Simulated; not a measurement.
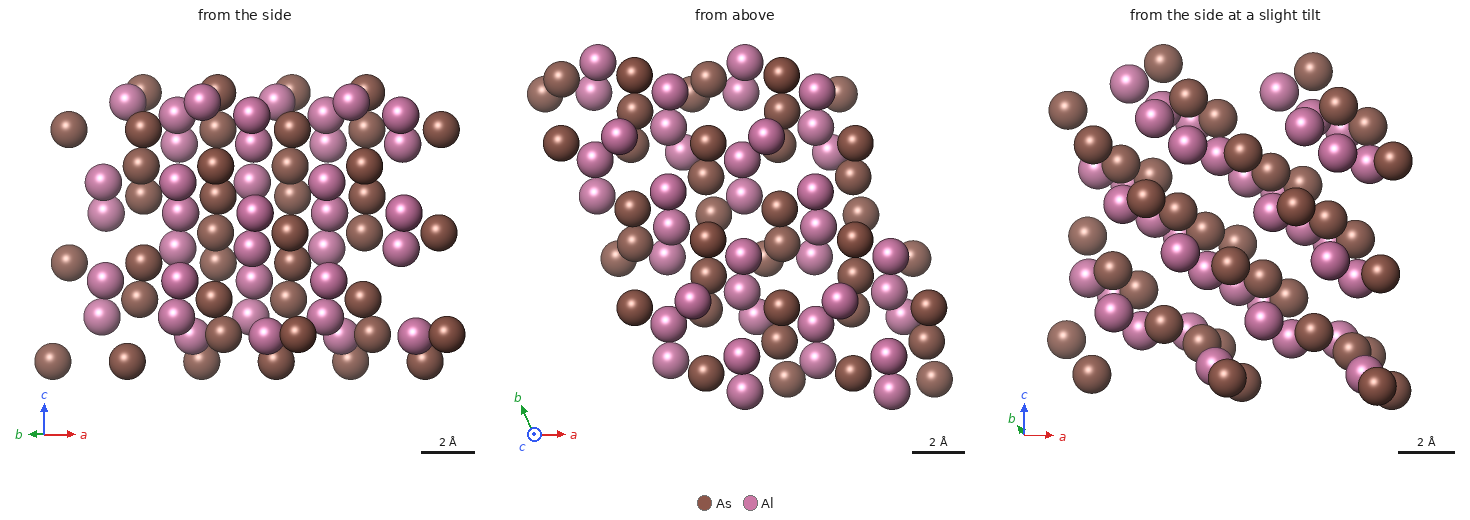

A spheres-only picture of a periodic slab, seen from the side, from above and from the side at a slight tilt. The surface normal points up in side views; the vacuum is left out. 2×2 cells are drawn in the plane, with atoms at the edges repeated.

The cell holds 9 Al, 9 As. The slab was cut from bulk AlAs (F-43m).

> What height do the atoms span?

About 10 Å from the lowest to the highest atom.

> Which lattice plane is parallel to the surface?

(2 1 0).

All computed values are from DFT PBEsol, scalar-relativistic, plane waves, PAW. Settings: an energy cutoff of 420 eV, k-grid 5×4×1, Gaussian smearing of 0.05 eV, no spin polarisation.

> What is the work function on either side?

5.08 eV at the top and 4.79 eV at the bottom.

It goes back to a structure based on an entry of the Crystallography Open Database, from which, or from its relaxed cell, a slab was cut. The atoms were relaxed in a fixed cell with DFT PBEsol, scalar-relativistic, plane waves, PAW.

Timing: the PBEsol relaxation behind this (18 atoms in its input) needed 16 min (wall time) on 2 threads of Arm Neoverse V2, with a peak memory of 1.8 GiB. The host was shared with other jobs. The program was a development build.
